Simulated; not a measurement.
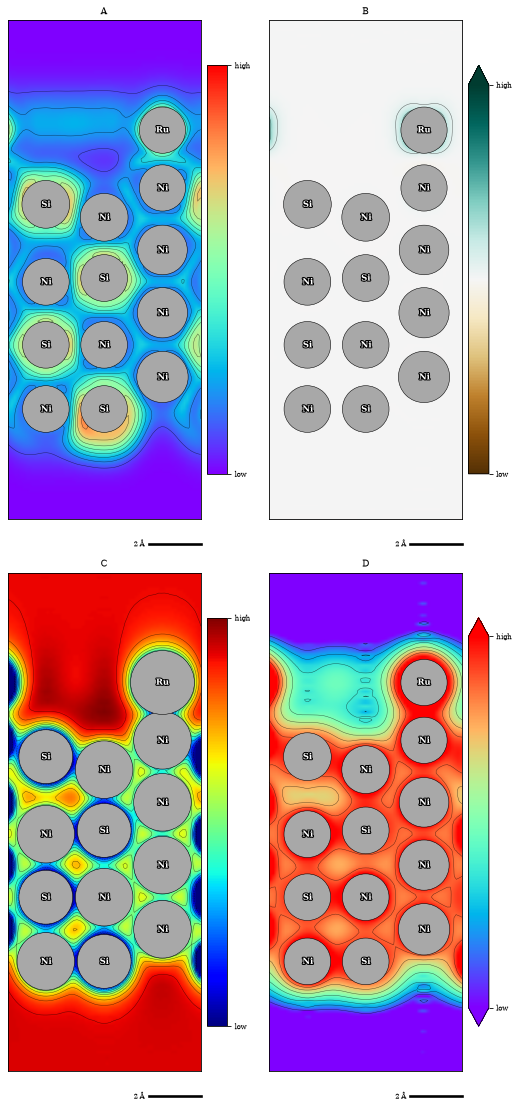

Si4Ni8Ru (slab): 4 fields on the (110) plane of the calculation cell, a cut from vacuum to vacuum, with unlabelled colour scales. Grey discs cover the atomic cores.

Relaxed with some atoms held in place (force components of up to 1.1 eV/Å remain on those); spin-polarised.

Level of theory: DFT PBEsol, scalar-relativistic, plane waves, PAW.

Question: Which field does each panel show? The fields are: electron localisation function, electrostatic potential energy of an electron, spin density and valence pseudo-density.

Answer: Panel A: electron localisation function. Panel B: spin density (confined to the magnetic sites and close to zero elsewhere). Panel C: electrostatic potential energy of an electron (low next to the atoms, rising into the space between them). Panel D: valence pseudo-density. From the grid: Si–Ni (2.23 Å): ρ is about 0.54 e/Å³ halfway; the ELF peaks at about 0.70 between the atoms.

The PBEsol relaxation behind this (13 atoms in its input) needed 3.8 min of wall time on 4 threads of Intel Xeon Platinum 8488C (Sapphire Rapids), with a peak memory of 1.6 GiB. The host was shared, so the time is rough. The program was a development build.
